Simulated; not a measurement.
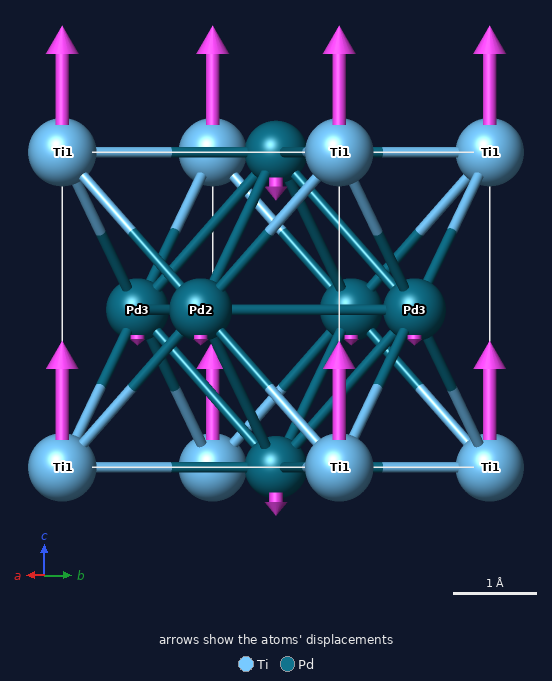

One vibrational mode of crystalline TiPd3 at the zone centre. The pink arrows give the relative displacements of the atoms. The picture is a ball-and-stick view of the cell of the calculation, seen from a free direction.

All numbers below come from an electronic-structure code, DFT LDA, scalar-relativistic, plane waves, PAW.

Input
```yaml
crystal:
  lattice:
    - [3.8340184224, 0.0, 0.0]
    - [0.0, 3.8340184224, 0.0]
    - [0.0, 0.0, 3.8340184224]
  atoms:
    - { symbol: Ti, position: [0.0, 0.0, 0.0] }
    - { symbol: Pd, position: [0.0, 0.5, 0.5] }
    - { symbol: Pd, position: [0.5, 0.0, 0.5] }
    - { symbol: Pd, position: [0.5, 0.5, 0.0] }
basis:
  ecutwfc: 420
kpoints:
  mp_grid: { grid: [12, 12, 12] }
hamiltonian:
  xc: lda
scf:
  occupations: { method: fermi_dirac, width: 0.15 }
output:
  eigenvalues: true
phonons:
  method: dfpt
  eigenvectors: true
```

Run as
```bash
dft run input.yaml --threads 1 --pin off --max-ram 3072MiB --backend cpu --events-out ev --progress --plain --runs-dir out
```

The frequencies depend somewhat on the k-mesh and the smearing.

**Describe the mode and give its frequency.**

This is the T₁u mode (triply degenerate; one member of the set is drawn) at 158 cm⁻¹, optical level 2 of 3, counted from below, infrared-active by symmetry. All motion is along c; the kinetic energy is shared as Ti 85 %, Pd 15 %. The crystal is a metal, so free carriers screen the infrared response.

A run of the LDA phonon calculation behind this took 7.2 min of wall time on one thread of Arm Neoverse V2, with a peak memory of 2 GiB. The host was shared, and the program was a development build.
